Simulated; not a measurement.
System: Rb$_{2}$MnF$_{4}$, space group I4/mmm, 7 atoms in the primitive cell.

```cif
data_structure
_symmetry_space_group_name_H-M 'I4/mmm'
_symmetry_Int_Tables_number 139
_cell_length_a 4.2270
_cell_length_b 4.2270
_cell_length_c 13.7993
_cell_angle_alpha 90.000
_cell_angle_beta 90.000
_cell_angle_gamma 90.000
_cell_volume 246.56
loop_
_atom_site_label
_atom_site_type_symbol
_atom_site_symmetry_multiplicity
_atom_site_Wyckoff_symbol
_atom_site_fract_x
_atom_site_fract_y
_atom_site_fract_z
_atom_site_occupancy
Rb1 Rb 4 e 0.50000 0.50000 0.14631 1
Mn1 Mn 2 a 0.00000 0.00000 0.00000 1
F1 F 4 c 0.50000 0.00000 0.00000 1
F2 F 4 e 0.50000 0.50000 0.34725 1
```

PBEsol, built-in PAW, collinear spin, ferromagnetic start, no spin-orbit coupling, 9×9×9 k mesh, 420 eV cutoff, Fermi-Dirac smearing of 0.05 eV.

Predict the main features of the band structure and density of states. The path is Γ–X–Y–Σ–Γ–Z–Σ1–N–P–Y1–Z|X–P.

A semiconductor. The gap along this path is 1.36 eV and indirect, from the valence-band top at X to the conduction-band bottom at Γ; the smallest direct gap within one spin is 2.62 eV, at Γ. The top filled level has spin up and the bottom empty one spin up. The two spin channels differ: the cell has a net moment of 5.0 μB, with spin up in the majority.

The run ends ferromagnetic, with 5.00 μB a cell. A cell with one magnetic atom can't hold antiferromagnetic order, which such compounds often take. The PAW data sets were made with another functional. LDA, GGA and most meta-GGA functionals understate gaps. The cell comes from a database of computed structures, and whether it is the stable form of this composition wasn't checked. In reduced coordinates of the cell that was run, X is (0, 0, 0.5), Y is (−0.047, 0.047, 0.5), Σ is (−0.273, 0.273, 0.273), Z is (0.5, 0.5, −0.5), Σ1 is (0.273, 0.727, −0.273), N is (0, 0.5, 0), P is (0.25, 0.25, 0.25) and Y1 is (0.5, 0.5, −0.047).

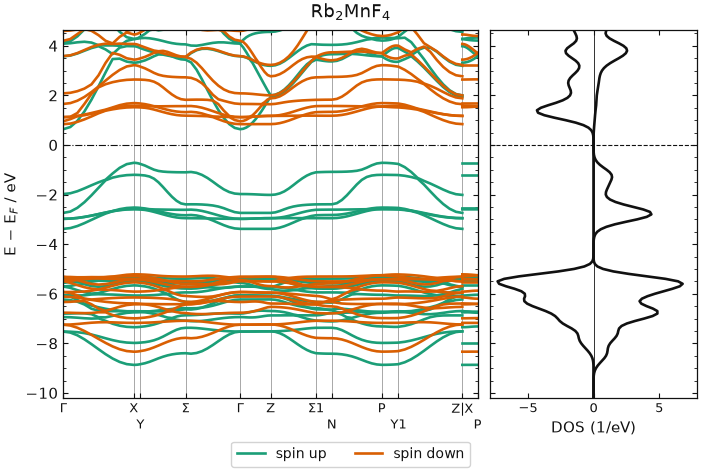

Band structure and density of states. Energies are counted from the Fermi level. Spin-down states are drawn negative. The DOS curve is built from the levels of the k mesh with Gaussians 0.55 eV wide, which also blur the band edges; ripples of that width can come from the mesh.

Time and hardware: the PBEsol band structure behind this (7 atoms in its input) needed 41 s on 4 threads of AMD EPYC 7R43 (Zen 3), with a peak memory of 0.95 GiB. Launch command: `dft run input.yaml --threads 4 --pin off --max-ram 11264MiB --backend cpu --events-out ev --progress --plain --runs-dir out`. The host was shared, and the program was a development build.
